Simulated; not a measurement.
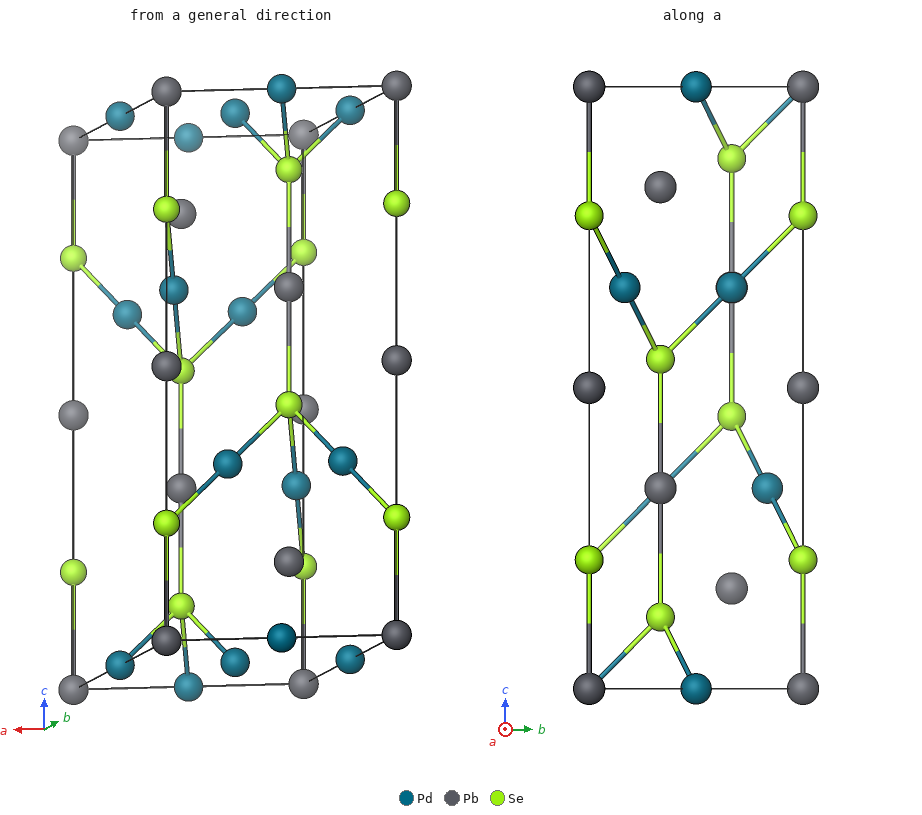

This ball-and-stick model is shown from a general direction and along the a axis. The frame is the conventional unit cell; atoms at its boundary are shown with their periodic copies.

Edges and angles: a = 6.01 Å, b = 6.01 Å, c = 14.66 Å, α = 90.00°, β = 90.00°, γ = 120.00°.

Q: Formula?

A: Pd₃Pb₂Se₂. The cell holds 9 Pd, 6 Pb, 6 Se, counting shared atoms by their share.

Q: What kind of lattice is this?

A: Rhombohedral (trigonal R) lattice; the crystal system is trigonal.

Q: Describe the environment of the Se atoms.

A: Each Se has three Pd and one Pb (about 2.5 Å to Pd, 3.1 Å to Pb).

The structure was taken from a structure listed in the Materials Project. Earlier steps of the study may have refined or changed the cell and positions. It was run through an electronic-structure code as a DFT input.

Time and hardware: the PBEsol single point behind this (7 atoms in its input) needed 9.8 s of wall time on 2 threads of AMD EPYC 7R43 (Zen 3), with a peak memory of 0.7 GiB. The host was shared with other jobs. The program was a development build.
